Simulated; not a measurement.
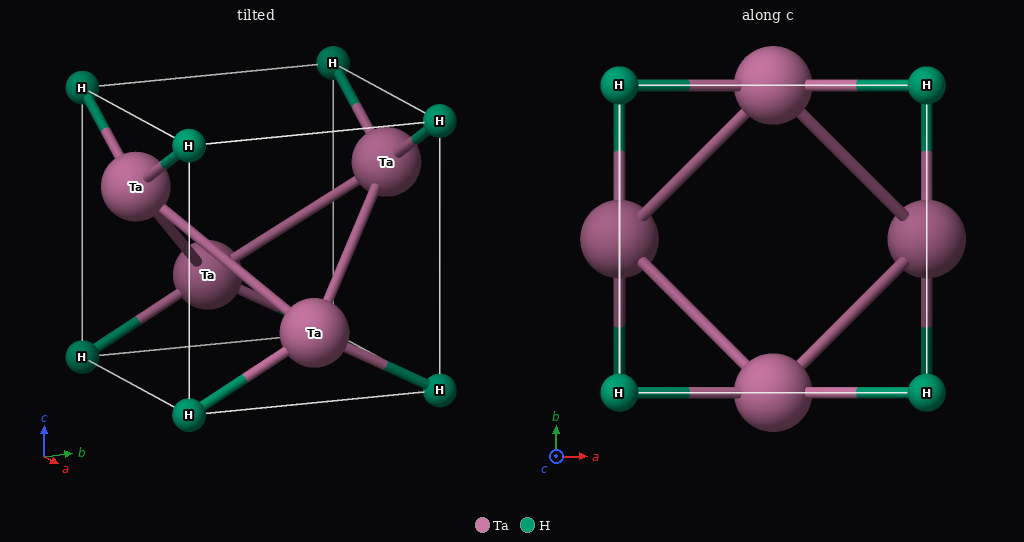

Shown here is a ball-and-stick view of the crystal, taken slightly off an axis and along the c axis. Thin lines show the conventional unit cell, with boundary atoms drawn in all their periodic places. Cell: a = 3.38 Å, b = 3.38 Å, c = 3.43 Å, α = 90.00°, β = 90.00°, γ = 90.00°.

Starting structure: a structure listed in the Materials Project. Earlier steps of the study may have refined or changed the cell and positions. An electronic-structure calculation with the program was run on it.

**What can be read from this drawing?**

The stoichiometry is Ta₂H. It belongs to space group P-4m2 (No. 115) and has a primitive tetragonal lattice. In the cell are 2 Ta, 1 H, which makes 1 formula unit. The Ta atoms are each bonded to eight Ta and two H (about 2.9 to 3.0 Å to Ta, 1.9 Å to H). H is linked to four Ta in a distorted tetrahedral arrangement at about 1.9 Å. Some metal-metal contacts may not be counted. The bonds build a three-dimensional framework.

Calculation details: unnamed code, DFT r2SCAN, scalar-relativistic, plane waves, PAW; a cutoff energy of 500 eV, a 14×14×14 sampling of the Brillouin zone, Gaussian smearing of 0.1 eV, no spin polarisation.

**Metal or not?**

No gap: in this calculation bands cross the Fermi level.

**List the Bader charges.**

Ta +0.37 e; H -0.74 e.

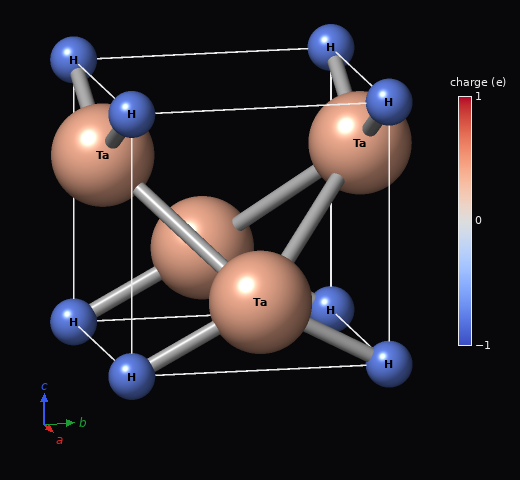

The atoms coloured by those charges. The run's cell of 3 atoms is drawn.

**Has the structure come to rest?**

No. The largest force is 0.07 eV/Å, on Ta. The pressure is -2.8 GPa, so the cell would contract.

The r2SCAN single point behind this (3 atoms in its input) took 3.3 min on one thread of Intel Xeon Platinum 8259CL (Skylake/Cascade Lake), with a peak memory of 0.67 GiB. The command was `dft run input.yaml --threads 1 --pin off --max-ram 2560MiB --backend cpu --events-out ev --progress --plain --runs-dir out`. The host was shared, so the time is rough. The program was a development build.
